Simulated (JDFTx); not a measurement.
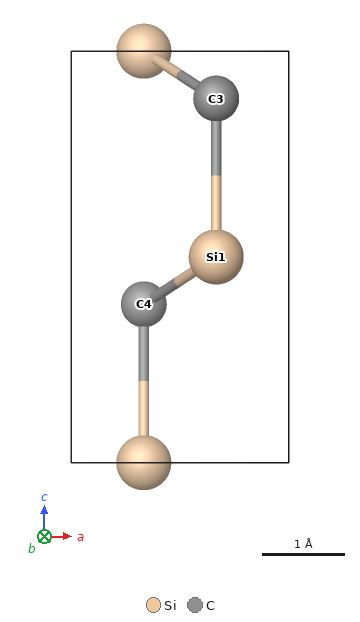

Figure 1. The input geometry (ball-and-stick view of the cell of the calculation, along the b axis; atoms are numbered from 1 in the order of the input). An atom can appear more than once, as a periodic image.

# Run report: SiC, single-point calculation

SiC (P6₃mc, 4 atoms in the cell), computed with Kohn-Sham DFT of a periodic cell, LDA, PseudoDojo-SR-LDA-0.4.1-standard, no spin polarisation (JDFTx 1.7.0 (patched build)).

The structure derives from an entry of the Crystallography Open Database.

**The program's output**
```
*************** JDFTx 1.7.0 (patched build) ***************

Input parsed successfully to the following command list (including defaults):
[... the input with its defaults ...]

---------- Setting up symmetries ----------

Found 24 point-group symmetries of the bravais lattice
Found 12 space-group symmetries with basis
Applied RMS atom displacement 3.35602e-10 bohrs to make symmetries exact.

---------- Initializing the Grid ----------
R =
[       5.8128      -2.9064            0  ]
[            0      5.03403            0  ]
[            0            0      9.53934  ]
unit cell volume = 279.138
G =
[    1.08092   0.624071         -0  ]
[          0    1.24814          0  ]
[          0         -0   0.658661  ]
Minimum fftbox size, Smin = [  48  48  80  ]
Chosen fftbox size, S = [  48  48  80  ]

---------- Initializing tighter grid for wavefunction operations ----------
R =
[       5.8128      -2.9064            0  ]
[            0      5.03403            0  ]
[            0            0      9.53934  ]
unit cell volume = 279.138
G =
[    1.08092   0.624071         -0  ]
[          0    1.24814          0  ]
[          0         -0   0.658661  ]
Minimum fftbox size, Smin = [  36  36  56  ]
Chosen fftbox size, S = [  36  36  56  ]

---------- Exchange Correlation functional ----------
Initalized Slater LDA exchange.
Initalized Perdew-Wang LDA correlation.

---------- Setting up pseudopotentials ----------
Width of ionic core gaussian charges (only for fluid interactions / plotting) set to 0

Reading pseudopotential file 'pseudo/Si.upf':
  'Si' pseudopotential, 'SLA  PW   NOGX NOGC' functional
  Generated using ONCVPSP code by D. R. Hamann
  4 valence electrons, 2 orbitals, 6 projectors, 1001 radial grid points, with lMax = 2
    3S    l: 0   occupation:  2.0   eigenvalue: -0.399800
    3P    l: 1   occupation:  2.0   eigenvalue: -0.152981
  Core radius for overlap checks: 1.86 bohrs.

Reading pseudopotential file 'pseudo/C.upf':
  'C' pseudopotential, 'SLA  PW   NOGX NOGC' functional
  Generated using ONCVPSP code by D. R. Hamann
  4 valence electrons, 2 orbitals, 4 projectors, 1001 radial grid points, with lMax = 1
    2S    l: 0   occupation:  2.0   eigenvalue: -0.501235
    2P    l: 1   occupation:  2.0   eigenvalue: -0.199029
  Core radius for overlap checks: 1.21 bohrs.

Initialized 2 species with 4 total atoms.

Folded 1 k-points by 10x10x5 to 500 k-points.

---------- Setting up k-points, bands, fillings ----------
Adding inversion symmetry to k-mesh for non-inversion-symmetric unit cell.
Reduced to 42 k-points under symmetry.
Computing the number of bands and number of electrons
Calculating initial fillings.
nElectrons:  16.000000   nBands: 14   nStates: 42

----- Setting up reduced wavefunction bases (one per k-point) -----
average nbasis = 3499.894 , ideal nbasis = 3500.169

---------- Setting up ewald sum ----------
Optimum gaussian width for ewald sums = 2.069378 bohr.
Real space sum over 1089 unit cells with max indices [  5  5  4  ]
Reciprocal space sum over 2873 terms with max indices [  6  6  8  ]

---------- Allocating electronic variables ----------
Initializing wave functions:  linear combination of atomic orbitals
Si pseudo-atom occupations:   s ( 2 )  p ( 2 )
C pseudo-atom occupations:   s ( 2 )  p ( 2 )
	FillingsUpdate:  mu: +0.537128296  nElectrons: 16.000000
LCAOMinimize: Iter:   0  F: -19.1903774752939142  |grad|_K:  8.628e-03  alpha:  1.000e+00
	FillingsUpdate:  mu: +0.520365953  nElectrons: 16.000000
LCAOMinimize: Iter:   1  F: -19.3889562864662466  |grad|_K:  2.108e-04  alpha:  4.165e-01  linmin: -5.249e-01  cgtest:  8.764e-01
LCAOMinimize: Encountered beta<0, resetting CG.
[... 5 lines of inner loops ...]
LCAOMinimize: Iter:   4  F: -19.3890971250648363  |grad|_K:  3.117e-07  alpha:  7.613e-01  linmin:  5.011e-05  cgtest:  3.196e-03
	FillingsUpdate:  mu: +0.519987368  nElectrons: 16.000000
LCAOMinimize: Iter:   5  F: -19.3890971253374538  |grad|_K:  5.764e-08  alpha:  4.624e-01  linmin:  9.238e-04  cgtest: -1.693e-03
LCAOMinimize: Converged (|Delta F|<1.000000e-06 for 2 iters).

-------- Electronic minimization -----------
Will mix electronic density at each iteration.
	FillingsUpdate:  mu: +0.519987368  nElectrons: 16.000000
	FillingsUpdate:  mu: +0.435301688  nElectrons: 16.000000
SCF: Cycle:  0   F: -19.552684184059618   dF: -1.636e-01   |Residual|: 8.568e-02   |deigs|: 6.683e-02
	FillingsUpdate:  mu: +0.430078585  nElectrons: 16.000000
SCF: Cycle:  1   F: -19.556384957337801   dF: -3.701e-03   |Residual|: 4.678e-02   |deigs|: 4.739e-03
	FillingsUpdate:  mu: +0.429401023  nElectrons: 16.000000
SCF: Cycle:  2   F: -19.556745300041914   dF: -3.603e-04   |Residual|: 7.090e-03   |deigs|: 1.516e-03
	FillingsUpdate:  mu: +0.429281903  nElectrons: 16.000000
SCF: Cycle:  3   F: -19.556811051305083   dF: -6.575e-05   |Residual|: 5.120e-03   |deigs|: 8.665e-04
	FillingsUpdate:  mu: +0.429316863  nElectrons: 16.000000
SCF: Cycle:  4   F: -19.556823360950624   dF: -1.231e-05   |Residual|: 1.215e-03   |deigs|: 2.025e-04
	FillingsUpdate:  mu: +0.429378324  nElectrons: 16.000000
SCF: Cycle:  5   F: -19.556824304894469   dF: -9.439e-07   |Residual|: 8.978e-04   |deigs|: 1.127e-04
	FillingsUpdate:  mu: +0.429372653  nElectrons: 16.000000
SCF: Cycle:  6   F: -19.556825269219644   dF: -9.643e-07   |Residual|: 2.408e-04   |deigs|: 7.508e-05
	FillingsUpdate:  mu: +0.429370408  nElectrons: 16.000000
SCF: Cycle:  7   F: -19.556825405122034   dF: -1.359e-07   |Residual|: 5.749e-05   |deigs|: 4.403e-05
	FillingsUpdate:  mu: +0.429371972  nElectrons: 16.000000
SCF: Cycle:  8   F: -19.556825439623921   dF: -3.450e-08   |Residual|: 4.657e-05   |deigs|: 3.673e-05
	FillingsUpdate:  mu: +0.429371434  nElectrons: 16.000000
SCF: Cycle:  9   F: -19.556825459320610   dF: -1.970e-08   |Residual|: 9.570e-06   |deigs|: 4.876e-05
	FillingsUpdate:  mu: +0.429371251  nElectrons: 16.000000
SCF: Cycle: 10   F: -19.556825463869522   dF: -4.549e-09   |Residual|: 1.330e-05   |deigs|: 4.057e-05
	FillingsUpdate:  mu: +0.429371459  nElectrons: 16.000000
SCF: Cycle: 11   F: -19.556825466195356   dF: -2.326e-09   |Residual|: 3.568e-06   |deigs|: 6.396e-05
	FillingsUpdate:  mu: +0.429371448  nElectrons: 16.000000
SCF: Cycle: 12   F: -19.556825466855674   dF: -6.603e-10   |Residual|: 2.690e-06   |deigs|: 4.009e-05
	FillingsUpdate:  mu: +0.429371458  nElectrons: 16.000000
SCF: Cycle: 13   F: -19.556825467164650   dF: -3.090e-10   |Residual|: 1.842e-06   |deigs|: 2.819e-05
SCF: Converged (|Delta E|<1.000000e-09 for 2 iters).

Setting wave functions to eigenvectors of Hamiltonian
Converging empty states (this may take a while):
EmptyStates: None of the convergence criteria satisfied.
|deigs|: 3.548e-04

# Stress tensor in Cartesian coordinates [Eh/a0^3]:
[  0.000105931            0            0  ]
[            0  0.000105931            0  ]
[            0            0   0.00024618  ]

# Ionic positions in lattice coordinates:
ion Si   0.666666666666667   0.333333333333333   0.500000000000000 1
ion Si   0.333333333333333   0.666666666666667   0.000000000000000 1
ion C   0.666666666666667   0.333333333333333   0.885000000000000 1
ion C   0.333333333333333   0.666666666666667   0.385000000000000 1

# Forces in Cartesian coordinates:
force Si   0.000000000000000   0.000000000000000   0.014208342424285 1
force Si   0.000000000000000   0.000000000000000   0.014208342424285 1
force C  -0.000000000000000  -0.000000000000000  -0.014208368298058 1
force C   0.000000000000000  -0.000000000000000  -0.014208368298058 1

# Energy components:
   Eewald =      -20.8945946025515923
       EH =        2.3501769064085440
     Eloc =       -6.9686167589681407
      Enl =        0.5902411423185325
      Exc =       -7.5610593166947728
 Exc_core =        1.0746933299038444
       KE =       11.8523338324189336
-------------------------------------
     Etot =      -19.5568254671646500
       TS =        0.0000000000000001
-------------------------------------
        F =      -19.5568254671646500

IonicMinimize: Iter:   0  F: -19.556825467164650  |grad|_K:  8.203e-03
IonicMinimize: None of the convergence criteria satisfied after 0 iterations.

#--- Lowdin population analysis ---
# oxidation-state Si +1.094 +1.094
# oxidation-state C -1.020 -1.020

Dumping 'run.eigStats' ...
	eMin: -0.223777 at state 0 ( [ +0.000000 +0.000000 +0.000000 ] spin 0 )
	HOMO: +0.350997 at state 0 ( [ +0.000000 +0.000000 +0.000000 ] spin 0 )
	mu  : +0.429371
	LUMO: +0.438595 at state 39 ( [ +0.300000 +0.300000 +0.000000 ] spin 0 )
	eMax: +0.745555 at state 17 ( [ +0.000000 +0.500000 +0.400000 ] spin 0 )
	HOMO-LUMO gap: +0.087598
	Optical gap  : +0.146891 at state 15 ( [ +0.000000 +0.500000 +0.000000 ] spin 0 )
WARNING: the last solve of the electrons (or of bands or displaced states from it) ended unconverged.
Done!
```

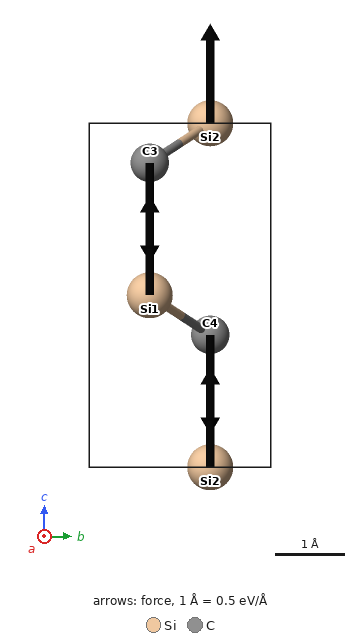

Figure 2. Forces on the atoms as black arrows (ball-and-stick view of the cell of the calculation, along the a axis; atoms are numbered from 1 in the order of the input). The largest act on C3, C4 (0.73 eV/Å); Si1, Si2 (0.73 eV/Å). The geometry is not a stationary point of this energy.

This output came from the following input.

**Input file**
```
lattice \
    3.0760000000    -1.5380000000     0.0000000000 \
    0.0000000000     2.6638941420     0.0000000000 \
    0.0000000000     0.0000000000     5.0480000000
latt-scale 1.889726124626 1.889726124626 1.889726124626
coords-type Lattice
ion Si     0.6666666667     0.3333333333     0.5000000000 1
ion Si     0.3333333333     0.6666666667     0.0000000000 1
ion C      0.6666666667     0.3333333333     0.8850000000 1
ion C      0.3333333333     0.6666666667     0.3850000000 1

ion-species pseudo/Si.upf
ion-species pseudo/C.upf
elec-cutoff 41 328
elec-ex-corr lda-PW
kpoint-folding 10 10 5
elec-smearing Gauss 0.00091873305
elec-n-bands 14
electronic-SCF nIterations 100 energyDiffThreshold 1e-09
electronic-minimize nIterations 30 energyDiffThreshold 1e-7
converge-empty-states yes
forces-output-coords Cartesian

dump-name run.$VAR
dump End Ecomponents EigStats BandEigs Kpoints Forces Stress
```

Run as:
```bash
jdftx -c 1 -i SiC.in -o SiC.out
```

**Summary**

```tsv
quantity	value
outcome	converged
space group (tolerance 0.01 Å)	P6₃mc (186)
electrons treated	16
free energy	−532.1683 eV
gap on the k-point mesh	2.38 eV
pressure	−4.49 GPa
largest force (length of the vector)	0.731 eV/Å
hardware	1 thread of Arm Neoverse V2, 24 GiB of memory available, shared host
wall time	90 s
peak memory	0.2 GiB
```

Notes on the run: WARNING: the last solve of the electrons (or of bands or displaced states from it) ended unconverged.
